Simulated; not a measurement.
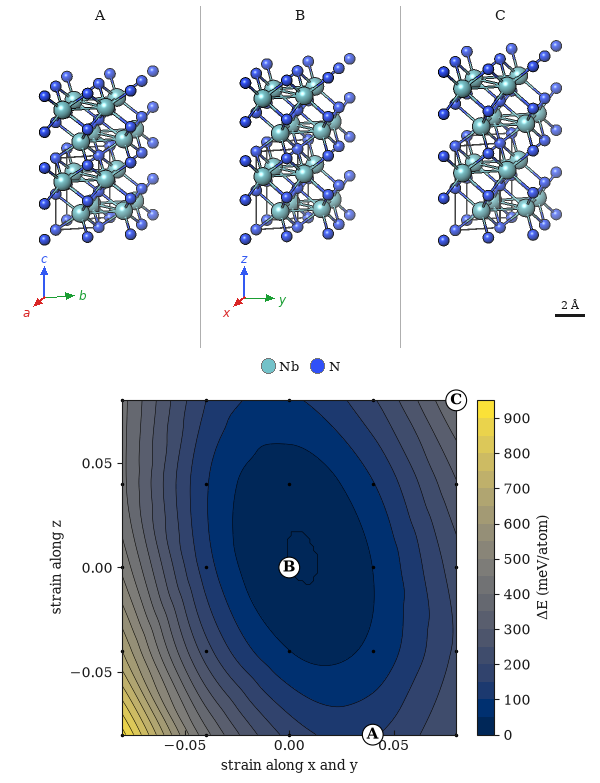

Energy scan for solid NbN (P6_3/mmc), in which the cell is strained equally along x and y and separately along z, with the atoms kept at their fractional coordinates. x, y and z are the Cartesian axes of the input. The map is interpolated between the computed points (dots). The lettered frames are marked on it. The picture is a ball-and-stick view of the cell of the calculation, repeated 2 × 2 × 2 with one cell outlined, seen slightly off an axis.

Theory: DFT PBE, scalar-relativistic, plane waves, PAW. Set-up: plane-wave cutoff 420 eV; k-point mesh 18 × 18 × 10; occupations gaussian; smearing width 0.15 eV; no spin polarisation. Energies (free energies at the smearing named) are counted from the cell as listed in its source, which wasn't relaxed.

### Where is the lowest point of the map, and what else does it tell?

In pairs of (strain along x and y; strain along z): the lowest computed point lies at (0.000, 0.000) (0 meV/atom), the highest at (−0.080, −0.080) (921 meV/atom). The valley is tilted: raising the in-plane strain is made harder by raising the strain along z (cross term 0.34 of the geometric mean of the two curvatures). Over the ranges scanned the energy rises more along the first axis, the in-plane strain. The pressure runs from −42.0 GPa at (0.080, 0.080) to 148.8 GPa at (−0.080, −0.080). The frames lie at A (0.040, −0.080): 145 meV/atom, B (0.000, 0.000): 0 meV/atom, C (0.080, 0.080): 406 meV/atom.

Cost: 25 of the runs behind this (PBE single point; inputs of 4 atoms) needed 2.2 to 4 s of wall time each (median 2.6 s), on one thread (processor not recorded). The program was a development build.
